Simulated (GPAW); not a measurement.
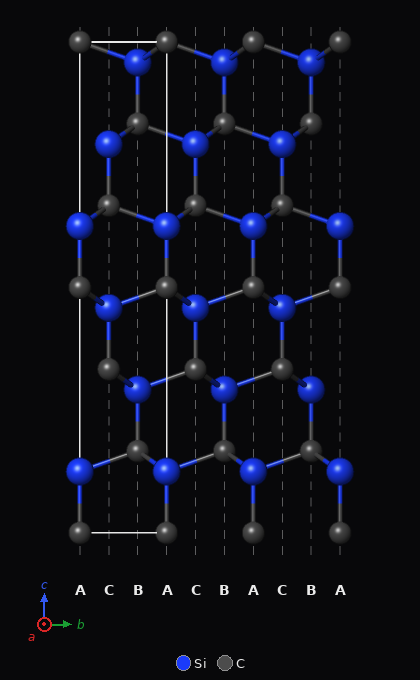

The picture looks along a close-packed row of the hexagonal mesh; c points upwards. The dashed lines mark the three columns A (0, 0), B (1/3, 2/3) and C (2/3, 1/3). The sequence starts with the first layer at or above the cell's origin.

SiC. Coordinates: an entry of the Crystallography Open Database, as set up for an electronic-structure calculation.

Q: List the layers of one repeat.

A: C(A) – Si(A) – C(B) – Si(B) – C(C) – Si(C) – C(A) – Si(A) – C(C) – Si(C) – C(B) – Si(B) (twelve layers in 15.17 Å).

Cost: the PBE single point behind this (12 atoms in its input) took 3.9 min of wall time on one thread of Arm Neoverse V1. The host was shared with other jobs.
